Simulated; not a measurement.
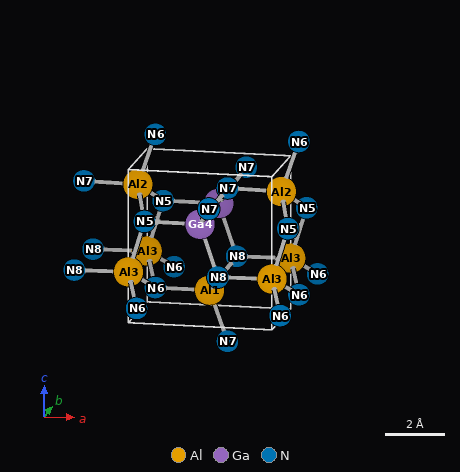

This is solid Al3GaN4 (set up in Pm). The picture is a ball-and-stick view of the cell of the calculation, seen slightly off an axis.

All numbers below come from DFT PBEsol, scalar-relativistic, plane waves, PAW. Settings: plane-wave cutoff 420 eV; occupations gaussian; no spin polarisation. The k-mesh is chosen for each cell (6×8×4, 6×8×6). Smearing widths differ between the runs.

Change: Every aluminium atom is replaced by indium and every nitrogen atom is replaced by bismuth, which gives In$_{3}$GaBi$_{4}$. Cell and atoms are relaxed again (to zero pressure within 0.1 GPa, forces under 0.01 eV/Å).

What is the effect?

Answer. The volume per atom goes from 10.69 to 36.29 Å³. The gap on the k-mesh of 3.48 eV closes: the variant is metallic. The volume changes by +239.4 %, with a 5.043 → 7.676 Å (+52.2 %), b 3.130 → 4.672 Å (+49.3 %), c 5.418 → 8.096 Å (+49.4 %). The space group stays Pm (No. 6).

Drawn alike, the variant:

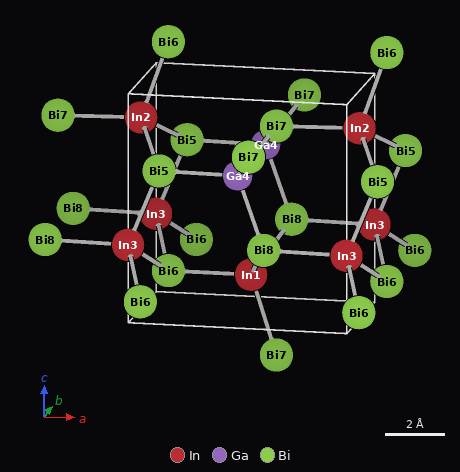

Of two of the runs behind this (PBEsol cell relaxation; inputs of 8 atoms), the shorter took 9.1 s of wall time and the longer 9.2 min, on 2 threads of AMD EPYC 9R45 (Zen 5) or Arm Neoverse V1. The hosts were shared with other jobs. The program was a development build.
